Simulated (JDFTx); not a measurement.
**Ga: 7 runs along one coordinate**

System: Ga (2 atoms in the cell).
Method: Kohn-Sham DFT of a periodic cell, PBEsol, PseudoDojo-SR-PBEsol-0.4.1-standard, no spin polarisation (JDFTx 1.7.0 (patched build)).

The 7 runs differ only in the geometry, by an even scaling of the cell at fixed fractional positions. The structure derives from an entry of the Crystallography Open Database.

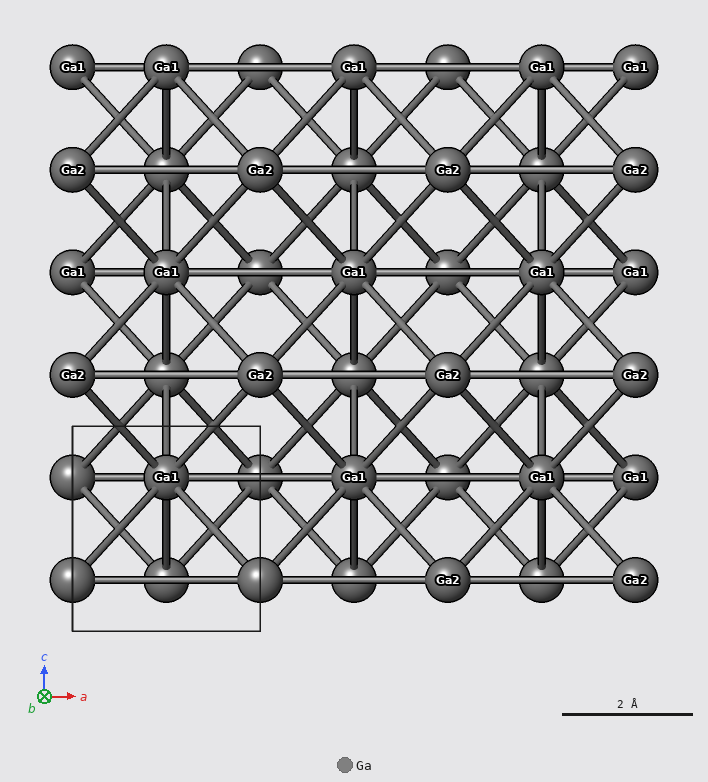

Figure 1. The structure of run 4 (ball-and-stick view of the cell 2 times as large as that of the calculation, set on its symmetry axes, repeated 3 × 1 × 3, along the b axis; atoms are numbered from 1 in the order of the input). An atom can appear more than once, as a periodic image.

### Input of run 4
```
lattice \
    2.7401028807     2.7401028807     0.0000000000 \
   -7.6817366966     7.6817366966     0.0000000000 \
    0.0000000000     0.0000000000     5.9904318151
coords-type Lattice
ion Ga     0.1330000000     0.8670000000     0.7500000000 1
ion Ga     0.8670000000     0.1330000000     0.2500000000 1

ion-species pseudo/Ga.upf
elec-cutoff 40 320
elec-ex-corr gga-PBEsol
kpoint-folding 10 10 8
elec-smearing Fermi 0.0018374661
elec-n-bands 19
electronic-SCF nIterations 100 energyDiffThreshold 1e-09
electronic-minimize nIterations 30 energyDiffThreshold 1e-7
forces-output-coords Cartesian

dump-name run.$VAR
dump End Ecomponents EigStats BandEigs Kpoints Forces Stress ElecDensity Dtot KEdensity
```

Command:
```bash
jdftx -c 1 -i Ga.in -o Ga.out
```

Lattice vectors (Å) and fractional positions of run 4:
```
   1.450000   -4.065000    0.000000
   1.450000    4.065000    0.000000
   0.000000    0.000000    3.170000
Ga  0.133000  0.867000  0.750000
Ga  0.867000  0.133000  0.250000
```

Run 6 differs from it as follows:
```diff
-    2.7401028807     2.7401028807     0.0000000000 \
-   -7.6817366966     7.6817366966     0.0000000000 \
-    0.0000000000     0.0000000000     5.9904318151
+    2.7761610009     2.7761610009     0.0000000000 \
+   -7.7828237718     7.7828237718     0.0000000000 \
+    0.0000000000     0.0000000000     6.0692623264
```

### Results, with one run withheld

| run | volume per atom (Å³) | free energy per atom, from the lowest run given (meV) | pressure (GPa) |
| --- | --- | --- | --- |
| 1 | 17.564 | 2.36 | 1.65 |
| 2 | 17.937 | 0.00 | 0.27 |
| 3 | 18.311 | 0.69 | −0.97 |
| 4 | 18.685 | 4.10 | −2.06 |
| 5 | 19.058 | 9.89 | −3.01 |
| 6 | 19.432 | ? | ? |
| 7 | 19.806 | 27.50 | −4.58 |

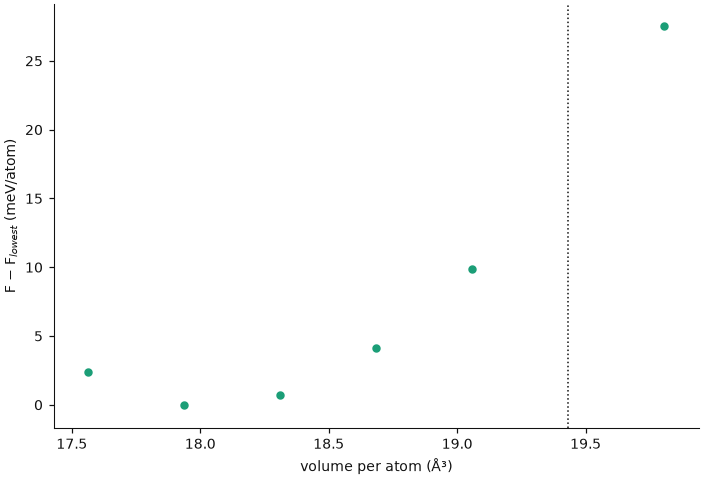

Figure 2. Free energy per atom of the runs given; the dotted line marks run 6.

Fit the runs given and predict run 6.

A cubic polynomial in V^(−2/3) (the Birch–Murnaghan form), fitted to the 6 runs given, misses them by at most 0.01 meV per atom. With x = V^(−2/3) − 0.14278 Å⁻², it reads F = 2.4363 − 1914.5 x + 3.5657e+05 x² + 1.4815e+06 x³ (meV per atom). At run 6 it gives 17.77 meV per atom, and the run itself gives 17.78. The slope of the fit gives a pressure −dF/dV of −3.79 GPa there, and the run prints −3.85 GPa. The two needn't agree exactly: the fit is approximate, and the printed stress carries an error of its own. The fit has its minimum at 18.033 Å³ per atom, where V d²F/dV² gives 61.5 GPa. Cell shape and fractional positions are held, so this is the stiffness under even scaling; the relaxed bulk modulus wasn't computed.

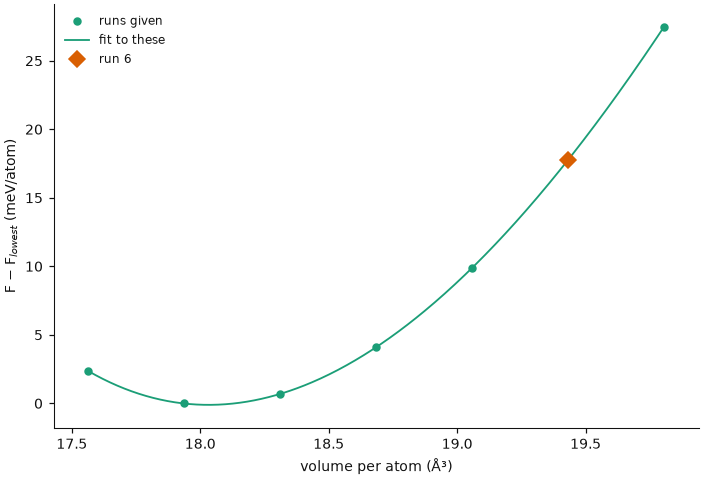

Figure 3. The fit and the withheld run.

### Some lines of the output (run 6)
```
[...]
unit cell volume = 262.269
     Etot =     -134.3033645849098434
        F =     -134.3035026702538630
	HOMO-LUMO gap: +0.000441
	Optical gap  : +0.013726 at state 113 ( [ +0.300000 +0.300000 +0.375000 ] spin 0 )
```

Run times: 7 timed runs behind this (PBEsol equation of state; inputs of 2 atoms) took 4.6 to 5.2 min of wall time each (median 5.1 min), on one thread of AMD EPYC 7R43 (Zen 3). The hosts were shared, so the times are rough.
